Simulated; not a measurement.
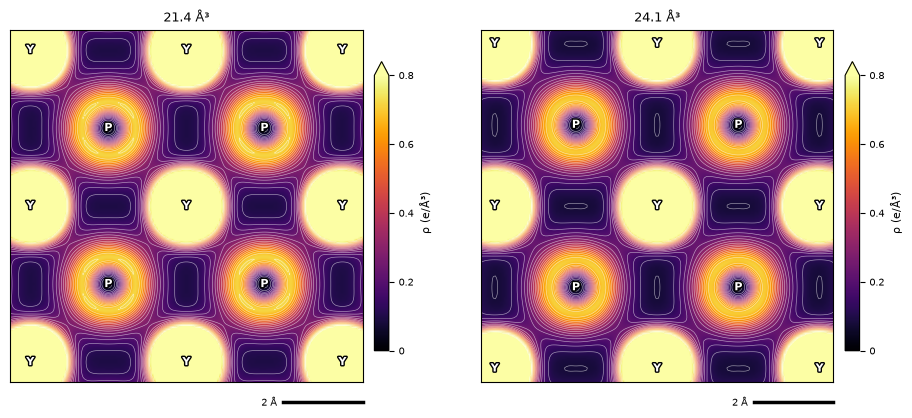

YP. The valence charge density (pseudo) of cells scaled evenly to different volumes (given per atom above each panel), on the (110) plane of each (indices in the axes of the cell below), at one length scale and on one colour scale.

Level of theory: DFT PBE, scalar-relativistic, plane waves, PAW.

The density is the valence pseudo-density of a PAW calculation; it isn't the true density close to the nuclei.

The largest cell:

```cif
data_structure
_symmetry_space_group_name_H-M 'P 1'
_symmetry_Int_Tables_number 1
_cell_length_a 4.0880
_cell_length_b 4.0880
_cell_length_c 4.0880
_cell_angle_alpha 60.000
_cell_angle_beta 60.000
_cell_angle_gamma 60.000
_cell_volume 48.31
loop_
_atom_site_label
_atom_site_type_symbol
_atom_site_fract_x
_atom_site_fract_y
_atom_site_fract_z
_atom_site_occupancy
Y1 Y 0.50000 0.50000 0.50000 1
P1 P 0.00000 0.00000 0.00000 1
```

| volume (Å³/atom) | Y–P contact in the plane (Å) | ρ at its midpoint (e/Å³) | pressure (GPa) | 
| --- | --- | --- | --- |
| 21.42 | 2.777 | 0.281 | 6.0 | 
| 22.79 | 2.835 | ? | ? | 
| 24.15 | 2.891 | 0.238 | −4.5 | 

**What values belong in the row with question marks?**

Over the known rows ln ρ falls by 1.46 per Å of Y–P distance (the line through the two), which gives 0.258 e/Å³ at 2.835 Å; the calculation gives 0.258 e/Å³. For the pressure, a straight line in volume between the neighbouring rows gives 0.7 GPa; the calculation gives 0.0, lower because pressure rises ever faster on compression.

Timing: 3 timed runs behind this (PBE single point; inputs of 2 atoms) needed 4.3 to 18 s of wall time each, on one thread of Arm Neoverse V1. Launch command: `dft run input.yaml --threads 1 --pin off --max-ram 2560MiB --backend cpu --events-out ev --progress --plain --runs-dir out`. The hosts were shared, so the times are rough. The program was a development build.
